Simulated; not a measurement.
## A series of single points on SrCd

System: SrCd (2 atoms in the cell).
Method: DFT PBE, scalar-relativistic, plane waves, PAW, no spin polarisation.

The 6 runs differ only in the geometry, by a strain of the cell at fixed fractional positions. Against run 4, the strain is εxz = 0.5 η. The structure derives from an entry of the Crystallography Open Database.

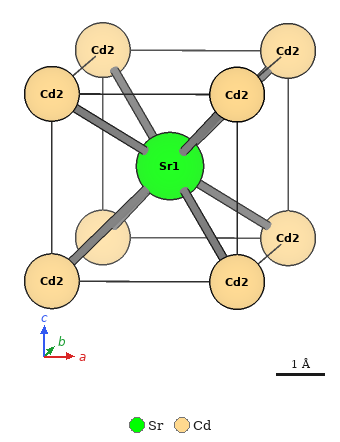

Figure 1. The structure of run 4 (ball-and-stick view of the cell of the calculation, seen slightly off an axis; atoms are numbered from 1 in the order of the input).

**Input of run 4**
```yaml
crystal:
  lattice:
    - [4.0721507863, 0.0, 0.0]
    - [0.0, 4.0721507863, 0.0]
    - [0.2443290472, 0.0, 4.0721507863]
  atoms:
    - { symbol: Sr, position: [0.5, 0.5, 0.5] }
    - { symbol: Cd, position: [0.0, 0.0, 0.0] }
basis:
  ecutwfc: 420
kpoints:
  mp_grid: { grid: [10, 10, 10] }
hamiltonian:
  xc: pbe
scf:
  occupations: { method: gaussian, width: 0.1 }
output:
  forces: true
  stress: true
  eigenvalues: true
```

Run 3 differs from it as follows:
```diff
-    - [0.2443290472, 0.0, 4.0721507863]
+    - [0.1628860315, 0.0, 4.0721507863]
```

**Results, with one run withheld**

```tsv
run	strain parameter η (%)	free energy per atom, from the lowest run given (meV)	pressure (GPa)
1	−6.0000	0.00	0.03
2	−4.0000	0.80	0.04
3	−2.0000	?	?
4	0.0000	7.41	0.10
5	2.0000	13.35	0.17
6	6.0000	30.30	0.35
```

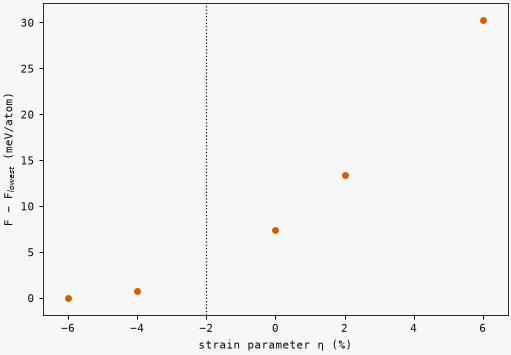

Figure 2. Free energy per atom of the runs given; the dotted line marks run 3.

Fit the runs given and predict run 3.

A cubic polynomial in the coordinate, fitted to the 5 runs given, misses them by at most 0.03 meV per atom. With x = η + 0.4000, it reads F = 6.4637 + 2.3459 x + 0.21415 x² + 0.00020285 x³ (meV per atom). At run 3 it gives 3.26 meV per atom, and the run itself gives 3.23. The fit has its minimum at η = −5.9205 %.

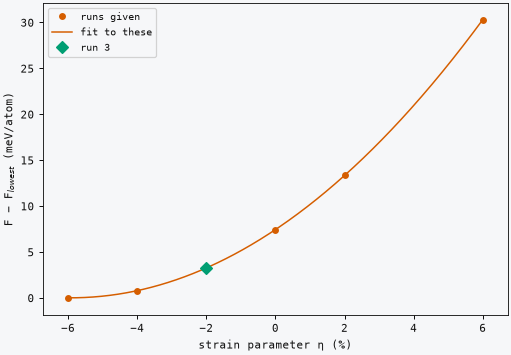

Figure 3. The fit and the withheld run.

**Output, shortened to warnings, some set-up lines, iterations and results (run 3)**
```
Basis set: ecut = 420 eV, 1329 PW (Γ), exchange–correlation on 60×60×60 points (8 copies of the dense FFT grid, shifted against one another)
Symmetry: 4 space group operations
k-points: 312 of 1000
Initial density: superposition of atomic densities (neutral atoms: chi_scale 0, normalization atom), corrected by the library's trained network
[...]
SCF iter   1: F=—  HF=-11799.345086 eV  |F-HF|=—  |Δ(HF+E_count)|=         —  Δρ=6.29e-4  dr2=2.21e-4  ethr=1.77e-3  ⟨swp⟩=6.1  Hψ=31492  notcnv=0
SCF iter   2: F=—  HF=-11799.347089 eV  |F-HF|=—  |Δ(HF+E_count)|=   2.00e-3  Δρ=3.20e-4  dr2=4.60e-5  ethr=7.38e-7  ⟨swp⟩=3.2  Hψ=15719  notcnv=0
SCF iter   3: F=—  HF=-11799.347184 eV  |F-HF|=—  |Δ(HF+E_count)|=   9.49e-5  Δρ=1.46e-4  dr2=1.51e-5  ethr=1.53e-7  ⟨swp⟩=2.1  Hψ=6743  notcnv=0
SCF iter   4: F=—  HF=-11799.347194 eV  |F-HF|=—  |Δ(HF+E_count)|=   1.03e-5  Δρ=3.91e-5  dr2=1.82e-6  ethr=5.03e-8  ⟨swp⟩=2.0  Hψ=6538  notcnv=0
SCF iter   5: F=—  HF=-11799.347194 eV  |F-HF|=—  |Δ(HF+E_count)|=   2.93e-7  Δρ=2.41e-5  dr2=5.03e-7  ethr=6.07e-9  ⟨swp⟩=2.1  Hψ=6685  notcnv=0
SCF iter   6: F=-11799.347194 eV  HF=-11799.347194 eV  |F-HF|=3.52e-8  |Δ(HF+E_count)|=   1.04e-7  Δρ=5.53e-6  dr2=5.13e-8  ethr=3.33e-10  ⟨swp⟩=4.5  Hψ=27465  notcnv=0
SCF 1 converged in 6 iterations: F = -11799.347194 eV  dr2 = 5.13e-8
SCF converged after 6 iterations
Free energy (F): -11799.347194 eV
Harris-Foulkes:  -11799.347194 eV  (|F-HF|=3.52e-8)
Internal energy: -11799.341197 eV  (E = F + TS)
E sigma→0 (E₀):  -11799.344196 eV
Entropy (-TS):   -0.005997 eV (-2.998 meV/atom)
Fermi energy:    8.661189 eV
--- Per-component energies (eV) ---
  E_band       = -600.571594
  E_kinetic    = 748.485953
  E_local      = -4539.762098  (includes V_loc(G=0)·N_el)
  E_nonlocal   = 233.429197
  E_hartree    = 1959.232675
  E_xc         = -349.546007
  E_vxc        = -382.959694  (∫ρ·V_xc dr)
  E_paw        = -6776.143499  (= ΣΔE_a)
  E_vpaw       = -578.227616  (= ΣTr[D̂ρ^β])
  E_aug_tail   = 0.000012  (compensation charges beyond the density's cutoff)
  E_ewald      = -3075.037431
  E_smearing   = -0.005997  (= −TS)
  E_closure    = -0.000000  (closes the sum)
  Σ components = -11799.347194   (vs F -11799.347194, Δ=0.00e0)
--- Forces (eV/Å), atoms counted from 1 ---
  atom   1  Sr     0.00000000     0.00000000     0.00000000
  atom   2  Cd     0.00000000     0.00000000     0.00000000
  max |Σ_I F_I| component: 0.00e0 eV/Å
--- Stress (GPa, compression-positive) ---
        0.017378       0.000000      -0.781778
        0.000000       0.108936       0.000000
       -0.781778       0.000000       0.058319
  P = ⅓ Tr σ = 0.0615 GPa (0.615 kbar)
```

Timing: 6 timed runs behind this (PBE single point; inputs of 2 atoms) took 2.7 to 10 s of wall time each (median 9.4 s), on one thread (processor not recorded). The program was a development build.
